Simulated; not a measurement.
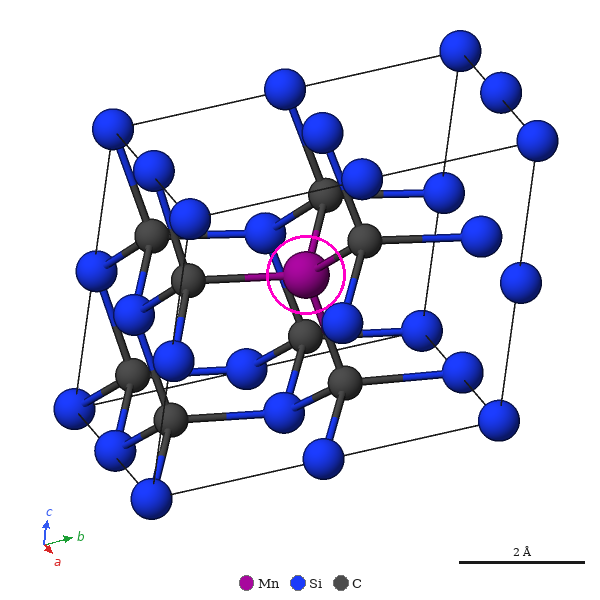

The image is a ball-and-stick drawing of a crystal, viewed slightly off an axis. The box is the supercell; atoms on or close to its faces, edges and corners are drawn wherever they repeat. The host is SiC, in a cell of 16 sites, and the cell carries a charge of +1. A ring marks the defect's site.

**Where does the cell differ from the host, and how?**

Manganese on a silicon site (a substitutional impurity). It is bonded to four C in a tetrahedral arrangement at about 1.9 Å.

Method used: unnamed code, DFT PBE, scalar-relativistic, plane waves, PAW. It ran with plane-wave cutoff 420 eV, Brillouin-zone sampling on a 1×1×1 mesh, Gaussian smearing of 0.01 eV, collinear spins.

**Does the calculation give a net moment?**

Yes, 2.0 μB in the cell.

The atoms were relaxed in the host's cell with DFT PBE, scalar-relativistic, plane waves, PAW.

Cost: the PBE relaxation behind this (16 atoms in its input) needed 3.5 s on 4 threads of Intel Xeon Platinum 8488C (Sapphire Rapids), with a peak memory of 0.55 GiB. The machine was shared, and the program was a development build.
